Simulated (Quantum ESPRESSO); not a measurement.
## Run report: Ti, geometry relaxation (part 1 of 2)

Ti (Cmmm, 3 atoms in the cell), computed with Kohn-Sham DFT of a periodic cell, PBEsol, GBRV 1.5 PBEsol, no spin polarisation (Quantum ESPRESSO 7.5).

The structure derives from a Materials Project entry.

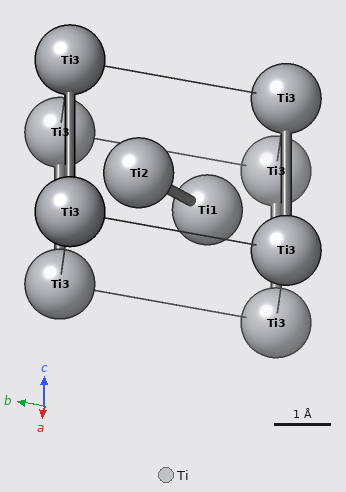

**Figure 1.** The input geometry (ball-and-stick view of the cell of the calculation, seen at an oblique angle; atoms are numbered from 1 in the order of the input). An atom can appear more than once, as a periodic image.

Results in brief

| quantity | value |
| --- | --- |
| outcome | converged |
| space group (tolerance 0.01 Å) | Cmmm (65) |
| electrons treated | 36 |
| free energy | −4863.1744 eV |
| Fermi energy | 13.312 eV |
| gap on the k-point mesh | none (metallic) |
| pressure | −4.63 GPa |
| final volume | 51.57 Å³ |
| largest force (length of the vector) | 0.006 eV/Å |
| hardware | 2 threads of Arm Neoverse V1, 24 GiB of memory available, shared host |
| wall time | 41 s (CPU time 82 s) |
| peak memory | 0.28 GiB |

Notes on the run: negative rho.

Input
```
&CONTROL
  calculation = 'relax'
  prefix = 'pwscf'
  outdir = './tmp'
  pseudo_dir = './pseudo'
  tprnfor = .true.
  tstress = .true.
  disk_io = 'low'
  nstep = 40
  forc_conv_thr = 0.0004
  etot_conv_thr = 1d-05
/
&SYSTEM
  ibrav = 0
  nat = 3
  ntyp = 1
  ecutwfc = 45
  ecutrho = 360
  nbnd = 26
  occupations = 'smearing'
  smearing = 'fd'
  degauss = 0.00367493
/
&ELECTRONS
  conv_thr = 6d-10
  electron_maxstep = 120
  mixing_beta = 0.5
/
&IONS
  ion_dynamics = 'bfgs'
/
ATOMIC_SPECIES
Ti    47.8670 ti_pbesol_v1.4.uspp.F.UPF
CELL_PARAMETERS bohr
   8.7173984137    0.0000000000    0.0000000000
  -4.3586992070    7.4747410705    0.0000000000
   0.0000000000    0.0000000000    5.3408276316
ATOMIC_POSITIONS bohr
Ti     4.3586992073    2.4915803566    2.6704138158
Ti    -0.0000000005    4.9831607139    2.6704138158
Ti     0.0000000000    0.0000000000    0.0000000000
K_POINTS automatic
6 6 8 0 0 0
```

Run as:
```bash
OMP_NUM_THREADS=1 mpirun -n 2 pw.x -nk 2 -in pw.in > pw.out
```

The program's output
```
This program is part of the open-source Quantum ESPRESSO suite
     for quantum simulation of materials; please cite
         "P. Giannozzi et al., J. Phys.:Condens. Matter 21 395502 (2009);
         "P. Giannozzi et al., J. Phys.:Condens. Matter 29 465901 (2017);
         "P. Giannozzi et al., J. Chem. Phys. 152 154105 (2020);
          URL
     in publications or presentations arising from this work. More details at

     Message from routine setup:
     using ibrav=0 with symmetry is DISCOURAGED, use correct ibrav instead

     K-points division:     npool     =       2
     Subspace diagonalization in iterative solution of the eigenvalue problem:
     a serial algorithm will be used

     G-vector sticks info
     --------------------
     sticks:   dense  smooth     PW     G-vecs:    dense   smooth      PW
     Sum        1875     937    295                40163    14199    2423

     Using Slab Decomposition

     bravais-lattice index     =            0
     lattice parameter (alat)  =       8.7174  a.u.
     unit-cell volume          =     348.0099 (a.u.)^3
     number of atoms/cell      =            3
     number of atomic types    =            1
     number of electrons       =        36.00
     number of Kohn-Sham states=           26
     kinetic-energy cutoff     =      45.0000  Ry
     charge density cutoff     =     360.0000  Ry
     scf convergence threshold =      6.0E-10
     mixing beta               =       0.5000
     number of iterations used =            8  plain     mixing
     energy convergence thresh.=      1.0E-05
     force convergence thresh. =      4.0E-04
     Exchange-correlation= SLA  PW   PSX  PSC
                           (   1   4  10   8   0   0   0)
     nstep                     =           40

     celldm(1)=   8.717398  celldm(2)=   0.000000  celldm(3)=   0.000000
     celldm(4)=   0.000000  celldm(5)=   0.000000  celldm(6)=   0.000000

     crystal axes: (cart. coord. in units of alat)
               a(1) = (   1.000000   0.000000   0.000000 )
               a(2) = (  -0.500000   0.857451   0.000000 )
               a(3) = (   0.000000   0.000000   0.612663 )

     reciprocal axes: (cart. coord. in units 2 pi/alat)
               b(1) = (  1.000000  0.583124 -0.000000 )
               b(2) = (  0.000000  1.166248  0.000000 )
               b(3) = (  0.000000 -0.000000  1.632219 )

     PseudoPot. # 1 for Ti read from file:
     ti_pbesol_v1.4.uspp.F.UPF
     Pseudo is Ultrasoft + core correction, Zval = 12.0
     Generated by new atomic code, or converted to UPF format
     Using radial grid of  851 points,  6 beta functions with:
                l(1) =   0
                l(2) =   0
                l(3) =   1
                l(4) =   1
                l(5) =   2
                l(6) =   2
     Q(r) pseudized with  6 coefficients,  rinner =    1.000   1.000   1.000
                                                       1.000   1.000

     atomic species   valence    mass     pseudopotential
     Ti               12.00    47.86700     Ti( 1.00)

      8 Sym. Ops., with inversion, found

   Cartesian axes

     site n.     atom                  positions (alat units)
         1        Ti     tau(   1) = (   0.5000000   0.2858170   0.3063315  )
         2        Ti     tau(   2) = (  -0.0000000   0.5716339   0.3063315  )
         3        Ti     tau(   3) = (   0.0000000   0.0000000   0.0000000  )

     number of k points=    65  Fermi-Dirac smearing, width (Ry)=  0.0037
                       cart. coord. in units 2pi/alat
        k(    1) = (   0.0000000   0.0000000   0.0000000), wk =   0.0069444
        k(    2) = (   0.0000000   0.0000000   0.2040273), wk =   0.0138889
        k(    3) = (   0.0000000   0.0000000   0.4080547), wk =   0.0138889
        k(    4) = (   0.0000000   0.0000000   0.6120820), wk =   0.0138889
        k(    5) = (   0.0000000   0.0000000  -0.8161093), wk =   0.0069444
        k(    6) = (   0.0000000   0.1943746   0.0000000), wk =   0.0138889
        k(    7) = (   0.0000000   0.1943746   0.2040273), wk =   0.0277778
        k(    8) = (   0.0000000   0.1943746   0.4080547), wk =   0.0277778
        k(    9) = (   0.0000000   0.1943746   0.6120820), wk =   0.0277778
        k(   10) = (   0.0000000   0.1943746  -0.8161093), wk =   0.0138889
        k(   11) = (   0.0000000   0.3887492   0.0000000), wk =   0.0138889
        k(   12) = (   0.0000000   0.3887492   0.2040273), wk =   0.0277778
        k(   13) = (   0.0000000   0.3887492   0.4080547), wk =   0.0277778
        k(   14) = (   0.0000000   0.3887492   0.6120820), wk =   0.0277778
        k(   15) = (   0.0000000   0.3887492  -0.8161093), wk =   0.0138889
        k(   16) = (   0.0000000  -0.5831238   0.0000000), wk =   0.0069444
        k(   17) = (   0.0000000  -0.5831238   0.2040273), wk =   0.0138889
        k(   18) = (   0.0000000  -0.5831238   0.4080547), wk =   0.0138889
        k(   19) = (   0.0000000  -0.5831238   0.6120820), wk =   0.0138889
        k(   20) = (   0.0000000  -0.5831238  -0.8161093), wk =   0.0069444
        k(   21) = (   0.1666667   0.0971873   0.0000000), wk =   0.0277778
        k(   22) = (   0.1666667   0.0971873   0.2040273), wk =   0.0555556
        k(   23) = (   0.1666667   0.0971873   0.4080547), wk =   0.0555556
        k(   24) = (   0.1666667   0.0971873   0.6120820), wk =   0.0555556
        k(   25) = (   0.1666667   0.0971873  -0.8161093), wk =   0.0277778
        k(   26) = (   0.1666667   0.2915619   0.0000000), wk =   0.0277778
        k(   27) = (   0.1666667   0.2915619   0.2040273), wk =   0.0555556
        k(   28) = (   0.1666667   0.2915619   0.4080547), wk =   0.0555556
        k(   29) = (   0.1666667   0.2915619   0.6120820), wk =   0.0555556
        k(   30) = (   0.1666667   0.2915619  -0.8161093), wk =   0.0277778
        k(   31) = (   0.1666667   0.4859365   0.0000000), wk =   0.0277778
        k(   32) = (   0.1666667   0.4859365   0.2040273), wk =   0.0555556
        k(   33) = (   0.1666667   0.4859365   0.4080547), wk =   0.0555556
        k(   34) = (   0.1666667   0.4859365   0.6120820), wk =   0.0555556
        k(   35) = (   0.1666667   0.4859365  -0.8161093), wk =   0.0277778
        k(   36) = (   0.3333333   0.1943746   0.0000000), wk =   0.0277778
        k(   37) = (   0.3333333   0.1943746   0.2040273), wk =   0.0555556
        k(   38) = (   0.3333333   0.1943746   0.4080547), wk =   0.0555556
        k(   39) = (   0.3333333   0.1943746   0.6120820), wk =   0.0555556
        k(   40) = (   0.3333333   0.1943746  -0.8161093), wk =   0.0277778
        k(   41) = (   0.3333333   0.3887492   0.0000000), wk =   0.0277778
        k(   42) = (   0.3333333   0.3887492   0.2040273), wk =   0.0555556
        k(   43) = (   0.3333333   0.3887492   0.4080547), wk =   0.0555556
        k(   44) = (   0.3333333   0.3887492   0.6120820), wk =   0.0555556
        k(   45) = (   0.3333333   0.3887492  -0.8161093), wk =   0.0277778
        k(   46) = (   0.3333333   0.5831238   0.0000000), wk =   0.0138889
        k(   47) = (   0.3333333   0.5831238   0.2040273), wk =   0.0277778
        k(   48) = (   0.3333333   0.5831238   0.4080547), wk =   0.0277778
        k(   49) = (   0.3333333   0.5831238   0.6120820), wk =   0.0277778
        k(   50) = (   0.3333333   0.5831238  -0.8161093), wk =   0.0138889
        k(   51) = (   0.3333333   0.0000000   0.0000000), wk =   0.0138889
        k(   52) = (   0.3333333   0.0000000   0.2040273), wk =   0.0277778
        k(   53) = (   0.3333333   0.0000000   0.4080547), wk =   0.0277778
        k(   54) = (   0.3333333   0.0000000   0.6120820), wk =   0.0277778
        k(   55) = (   0.3333333   0.0000000  -0.8161093), wk =   0.0138889
        k(   56) = (  -0.5000000  -0.2915619   0.0000000), wk =   0.0138889
        k(   57) = (  -0.5000000  -0.2915619   0.2040273), wk =   0.0277778
        k(   58) = (  -0.5000000  -0.2915619   0.4080547), wk =   0.0277778
        k(   59) = (  -0.5000000  -0.2915619   0.6120820), wk =   0.0277778
        k(   60) = (  -0.5000000  -0.2915619  -0.8161093), wk =   0.0138889
        k(   61) = (  -0.5000000  -0.0971873   0.0000000), wk =   0.0277778
        k(   62) = (  -0.5000000  -0.0971873   0.2040273), wk =   0.0555556
        k(   63) = (  -0.5000000  -0.0971873   0.4080547), wk =   0.0555556
        k(   64) = (  -0.5000000  -0.0971873   0.6120820), wk =   0.0555556
        k(   65) = (  -0.5000000  -0.0971873  -0.8161093), wk =   0.0277778

     Dense  grid:    40163 G-vectors     FFT dimensions: (  54,  54,  36)

     Smooth grid:    14199 G-vectors     FFT dimensions: (  40,  40,  24)

     Check: negative core charge=   -0.000017

     Initial potential from superposition of free atoms

     starting charge      32.9999, renormalised to      36.0000

     negative rho (up, down):  2.294E-03 0.000E+00
     Starting wfcs are   30 randomized atomic wfcs

     Self-consistent Calculation

     iteration #  1     ecut=    45.00 Ry     beta= 0.50
     Davidson diagonalization with overlap
     ethr =  1.00E-02,  avg # of iterations =  4.3

     negative rho (up, down):  2.757E-03 0.000E+00

     total energy              =    -356.96852369 Ry
     estimated scf accuracy    <       1.90885044 Ry

     iteration #  2     ecut=    45.00 Ry     beta= 0.50
     Davidson diagonalization with overlap
     ethr =  5.30E-03,  avg # of iterations =  2.7

     negative rho (up, down):  2.101E-03 0.000E+00

     total energy              =    -357.31945352 Ry
     estimated scf accuracy    <       0.20777109 Ry

     iteration #  3     ecut=    45.00 Ry     beta= 0.50
     Davidson diagonalization with overlap
     ethr =  5.77E-04,  avg # of iterations =  5.4

     negative rho (up, down):  1.912E-03 0.000E+00

     total energy              =    -357.02581289 Ry
     estimated scf accuracy    <       7.55937970 Ry

     iteration #  4     ecut=    45.00 Ry     beta= 0.50
     Davidson diagonalization with overlap
     ethr =  5.77E-04,  avg # of iterations =  4.4

     negative rho (up, down):  1.741E-03 0.000E+00

     total energy              =    -357.43546636 Ry
     estimated scf accuracy    <       0.00448265 Ry

     iteration #  5     ecut=    45.00 Ry     beta= 0.50
     Davidson diagonalization with overlap
     ethr =  1.25E-05,  avg # of iterations =  6.2

     negative rho (up, down):  1.619E-03 0.000E+00

     total energy              =    -357.43662229 Ry
     estimated scf accuracy    <       0.00101372 Ry

     iteration #  6     ecut=    45.00 Ry     beta= 0.50
     Davidson diagonalization with overlap
     ethr =  2.82E-06,  avg # of iterations =  3.5

     negative rho (up, down):  1.597E-03 0.000E+00

     total energy              =    -357.43671000 Ry
     estimated scf accuracy    <       0.00008486 Ry

     iteration #  7     ecut=    45.00 Ry     beta= 0.50
     Davidson diagonalization with overlap
     ethr =  2.36E-07,  avg # of iterations =  3.5

     negative rho (up, down):  1.590E-03 0.000E+00

     total energy              =    -357.43672136 Ry
     estimated scf accuracy    <       0.00002104 Ry

     iteration #  8     ecut=    45.00 Ry     beta= 0.50
     Davidson diagonalization with overlap
     ethr =  5.84E-08,  avg # of iterations =  2.2

     negative rho (up, down):  1.590E-03 0.000E+00

     total energy              =    -357.43672392 Ry
     estimated scf accuracy    <       0.00000103 Ry

     iteration #  9     ecut=    45.00 Ry     beta= 0.50
     Davidson diagonalization with overlap
     ethr =  2.86E-09,  avg # of iterations =  4.5

     negative rho (up, down):  1.590E-03 0.000E+00

     total energy              =    -357.43672426 Ry
     estimated scf accuracy    <       0.00000004 Ry

     iteration # 10     ecut=    45.00 Ry     beta= 0.50
     Davidson diagonalization with overlap
     ethr =  1.13E-10,  avg # of iterations =  3.7

     negative rho (up, down):  1.590E-03 0.000E+00

     total energy              =    -357.43672426 Ry
     estimated scf accuracy    <       0.00000006 Ry

     iteration # 11     ecut=    45.00 Ry     beta= 0.50
     Davidson diagonalization with overlap
     ethr =  1.13E-10,  avg # of iterations =  2.1

     negative rho (up, down):  1.590E-03 0.000E+00

     total energy              =    -357.43672426 Ry
     estimated scf accuracy    <       0.00000001 Ry

     iteration # 12     ecut=    45.00 Ry     beta= 0.50
     Davidson diagonalization with overlap
     ethr =  2.94E-11,  avg # of iterations =  3.9

     negative rho (up, down):  1.590E-03 0.000E+00

     total energy              =    -357.43672426 Ry
     estimated scf accuracy    <          8.8E-10 Ry

     iteration # 13     ecut=    45.00 Ry     beta= 0.50
     Davidson diagonalization with overlap
     ethr =  2.43E-12,  avg # of iterations =  2.7

     negative rho (up, down):  1.590E-03 0.000E+00

     End of self-consistent calculation

          k = 0.0000 0.0000 0.0000 (  1761 PWs)   bands (ev):

   -43.3109 -43.0552 -42.8929 -19.7357 -19.7331 -19.6358 -19.6223 -19.3455
   -19.1506 -19.0706 -19.0456 -19.0341   7.2352  11.3791  12.5687  12.6394
    12.6541  12.7497  13.2585  13.9624  14.5421  14.6623  15.1509  15.1681
    15.2384  15.2583

          k = 0.0000 0.0000 0.2040 (  1757 PWs)   bands (ev):

   -43.3007 -43.0486 -42.8849 -19.7210 -19.7187 -19.6266 -19.6131 -19.4092
   -19.2276 -19.1351 -19.0463 -19.0351   7.5872  11.6479  12.3588  12.4106
    12.5028  12.5835  13.7233  14.2664  14.4652  14.5651  15.0855  15.0911
    15.4542  15.4726

          k = 0.0000 0.0000 0.4081 (  1789 PWs)   bands (ev):

   -43.2758 -43.0327 -42.8655 -19.6846 -19.6831 -19.6044 -19.5907 -19.5591
   -19.4121 -19.2887 -19.0488 -19.0386   8.5609  11.8725  11.8924  12.1551
    12.1844  12.2082  14.4465  14.5208  14.8246  14.8335  15.0009  15.1474
    15.8252  15.8334

          k = 0.0000 0.0000 0.6121 (  1790 PWs)   bands (ev):

   -43.2506 -43.0170 -42.8460 -19.7031 -19.6467 -19.6460 -19.5969 -19.5812
   -19.5682 -19.4397 -19.0526 -19.0435   9.9279  11.4236  11.4243  11.8288
    11.8625  12.2660  14.4868  14.5016  14.5063  14.5612  16.1346  16.1383
    16.4620  16.6580

          k = 0.0000 0.0000-0.8161 (  1792 PWs)   bands (ev):

   -43.2401 -43.0105 -42.8379 -19.7593 -19.6745 -19.6306 -19.6302 -19.5720
   -19.5588 -19.5014 -19.0547 -19.0460  11.1205  11.2430  11.2482  11.6127
    11.6992  11.7265  14.3385  14.3607  14.5336  14.5886  16.2583  16.2609
    16.7824  16.8518

          k = 0.0000 0.1944 0.0000 (  1776 PWs)   bands (ev):

   -43.3072 -43.0483 -42.9038 -19.7961 -19.7806 -19.5585 -19.5405 -19.3370
   -19.1521 -19.0868 -19.0778 -19.0453   7.5570  11.3485  11.9696  12.4388
    12.4926  13.1161  13.5187  13.9934  14.4358  14.7822  14.7840  14.8540
    15.7092  15.7722

          k = 0.0000 0.1944 0.2040 (  1770 PWs)   bands (ev):

   -43.2975 -43.0413 -42.8957 -19.7772 -19.7647 -19.5555 -19.5389 -19.4023
   -19.2292 -19.1428 -19.0788 -19.0444   7.8975  11.6341  11.9972  12.3361
    12.3749  12.8048  13.8157  14.2157  14.4122  14.6609  14.7229  14.8558
    15.8663  15.8754

          k = 0.0000 0.1944 0.4081 (  1764 PWs)   bands (ev):

   -43.2739 -43.0242 -42.8762 -19.7285 -19.7275 -19.5540 -19.5518 -19.5406
   -19.3987 -19.2976 -19.0694 -19.0426   8.8264  11.8184  11.9735  12.0045
    12.2810  12.3219  14.3511  14.4023  14.5327  14.5577  15.0678  15.1806
    16.0375  16.0471

          k = 0.0000 0.1944 0.6121 (  1779 PWs)   bands (ev):

   -43.2500 -43.0072 -42.8566 -19.7323 -19.6839 -19.6666 -19.5695 -19.5586
   -19.5139 -19.4493 -19.0625 -19.0412  10.0757  11.4905  11.5130  11.7328
    11.9388  12.5115  14.2923  14.3563  14.4846  14.5260  16.0865  16.1950
    16.2252  16.6365

          k = 0.0000 0.1944-0.8161 (  1786 PWs)   bands (ev):

   -43.2401 -43.0001 -42.8485 -19.7727 -19.7337 -19.6305 -19.5722 -19.5620
   -19.5447 -19.5108 -19.0600 -19.0407  10.9833  11.2598  11.3268  11.6393
    11.8090  12.1648  14.1905  14.4753  14.4764  14.5060  16.2801  16.3113
    16.3499  16.6854

          k = 0.0000 0.3887 0.0000 (  1784 PWs)   bands (ev):

   -43.3004 -43.0278 -42.9320 -19.8669 -19.7635 -19.4863 -19.4739 -19.3190
   -19.1747 -19.1521 -19.0963 -19.0445   8.4523  10.8569  11.1091  12.4482
    12.6136  13.4202  13.7193  13.8951  13.9932  14.4937  14.8825  15.3659
    15.9890  16.1801

          k = 0.0000 0.3887 0.2040 (  1784 PWs)   bands (ev):

   -43.2916 -43.0198 -42.9238 -19.8438 -19.7533 -19.4911 -19.4894 -19.3780
   -19.2186 -19.1625 -19.1589 -19.0403   8.7602  11.1171  11.2833  12.4780
    12.5681  13.2440  13.6361  13.9553  13.9689  14.4217  14.8281  15.3128
    15.9234  16.3268

          k = 0.0000 0.3887 0.4081 (  1777 PWs)   bands (ev):

   -43.2703 -43.0005 -42.9041 -19.7815 -19.7398 -19.5898 -19.5090 -19.4559
   -19.3502 -19.3174 -19.1383 -19.0298   9.5541  11.4318  11.6759  12.2743
    12.5208  12.6572  13.8019  13.9807  14.2866  14.3595  15.0945  15.4221
    15.9800  16.2165

          k = 0.0000 0.3887 0.6121 (  1779 PWs)   bands (ev):

   -43.2489 -42.9811 -42.8843 -19.7723 -19.7278 -19.6987 -19.5476 -19.5052
   -19.4645 -19.4229 -19.1198 -19.0191  10.4608  11.2935  11.7233  12.0151
    12.1844  12.8192  13.9146  13.9481  14.3350  14.5140  15.6511  16.1281
    16.1786  16.4816

          k = 0.0000 0.3887-0.8161 (  1768 PWs)   bands (ev):
```
